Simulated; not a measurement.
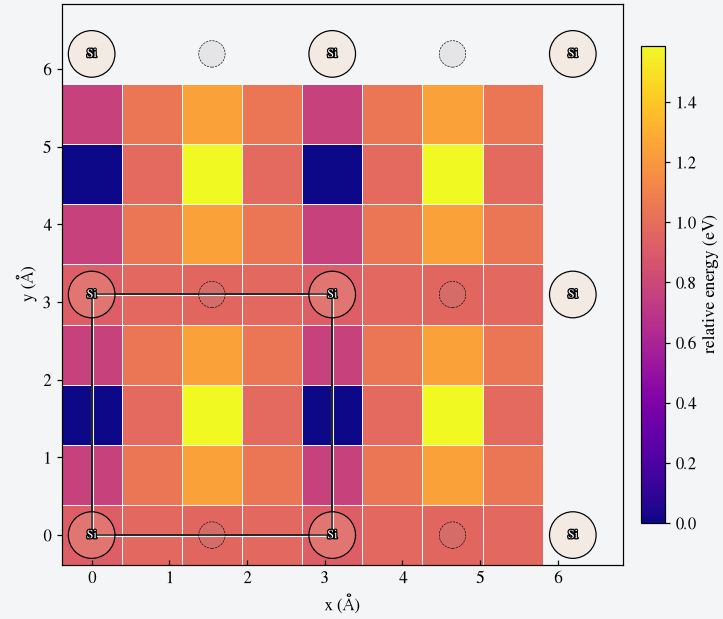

Energy landscape of CO on a SiC(100) slab cut from the F-43m phase, its upper half relaxed before the scan (24 atoms of substrate and one adsorbate in a 2 × 2 cell). CO is moved over the surface cell; relaxed at each place: the height of the adsorbate's atoms; substrate rigid; the origin of the map has the adsorbate above Si21. Places are given modulo a cell vector. The map is drawn in real space over the plane of the surface. The grid has 4 × 4 points; 9 points were computed and 7 follow by symmetry. Places are given in fractions of the 1 × 1 surface cell. Energies are in eV, from the lowest grid point. Theory: DFT PBE, scalar-relativistic, plane waves, PAW. Settings: cutoff 420 eV, k-mesh 5×5×1, gaussian smearing 0.05 eV, no spin polarisation.

The picture shows one coloured cell a grid point, labelled circles for the atoms of the top layer and small ones for the second layer, the outline of one cell of the 2 × 2 shown. 

> Where are the lowest and the highest points?

The lowest grid point is at a bridge site between two Si atoms, (0/4, 2/4) of the cell vectors. The highest grid point, a fourfold hollow over a third-layer Si atom, (2/4, 2/4) of the cell vectors, lies 1.59 eV above the lowest.

Grid values (eV):

| second ↓, first → | 0/4 | 1/4 | 2/4 | 3/4 |
| --- | --- | --- | --- | --- |
| 3/4 | 0.77 | 1.05 | 1.24 | 1.05 |
| 2/4 | 0.00 | 0.97 | 1.59 | 0.97 |
| 1/4 | 0.77 | 1.05 | 1.24 | 1.05 |
| 0/4 | 0.92 | 0.97 | 0.97 | 0.97 |

The whole map (9 points run) took 36 min on 2 threads of Arm Neoverse V2, with other jobs on the host.

PAW datasets: the set soft_1.
